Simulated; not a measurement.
Input of the run:

```yaml
crystal:
  lattice:
    - [3.2696652275, 0.0, 0.0]
    - [-1.6348326138, 2.8316131489, 0.0]
    - [0.0, 0.0, 5.93307177]
  atoms:
    - { symbol: V, position: [0.0, 0.0, 0.0], spin: 2.0 }
    - { symbol: S, position: [0.3333333333, 0.6666666667, 0.23937667] }
    - { symbol: S, position: [0.6666666667, 0.3333333333, 0.76062333] }
hamiltonian:
  xc: pbesol
  pseudopotentials: { kind: paw }
magnetization:
  spin_polarized: true
kpoints:
  mp_grid: { grid: [9, 9, 5] }
  band_path:
    path:
      - [[0.0, 0.0, 0.0], [0.5, 0.0, 0.0], [0.3333333333, 0.3333333333, 0.0], [0.0, 0.0, 0.0], [0.0, 0.0, 0.5], [0.5, 0.0, 0.5], [0.3333333333, 0.3333333333, 0.5], [0.0, 0.0, 0.5]]
      - [[0.5, 0.0, 0.5], [0.5, 0.0, 0.0]]
      - [[0.3333333333, 0.3333333333, 0.0], [0.3333333333, 0.3333333333, 0.5]]
    npoints: 14
scf:
  occupations: { method: fermi_dirac, width: 0.05 }
  n_extra_bands: 7
output:
  forces: true
  stress: true
  eigenvalues: true
  fatbands: true
```

System: CdI2-type VS₂, space group P-3m1, 3 atoms in the cell.

Method: PBEsol, built-in PAW, collinear spin, ferromagnetic start, no spin-orbit coupling, 9×9×5 k mesh, 420 eV cutoff, Fermi-Dirac smearing of 0.05 eV.

What does the calculation give for the electronic structure? The path is Γ–M–K–Γ–A–L–H–A|L–M|K–H.

A metal: bands cross the Fermi level along this path. Bands cross the Fermi level on Γ–M, M–K, K–Γ, Γ–A, A–L, L–H and H–A, and not on L–M and K–H. At H the nearest levels lie 2.65 eV below and 0.28 eV above the Fermi level.

The run ends ferromagnetic, with 0.61 μB a cell. The magnetic state is the one that this start led to; another may lie lower. The PAW data sets were made with another functional. The k mesh is thin for a metal, so its Fermi level is uncertain. The cell is at −5 GPa in this functional. The cell is a database's computed one.

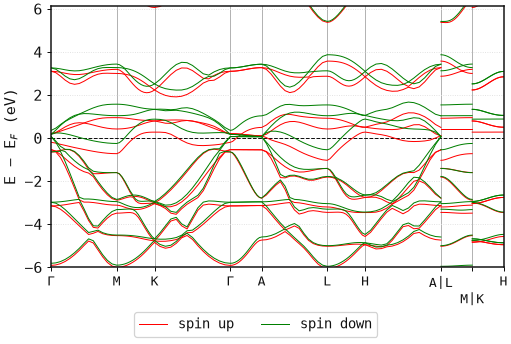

Band structure. Energies are counted from the Fermi level.

Run time: the PBEsol band structure behind this (3 atoms in its input) took 7.6 s on 2 threads of Intel Xeon Platinum 8175M (Skylake/Cascade Lake), with a peak memory of 0.42 GiB. Launch command: `dft run input.yaml --threads 2 --pin off --max-ram 5632MiB --backend cpu --events-out ev --progress --plain --runs-dir out`. The host was shared with other jobs. The program was a development build.
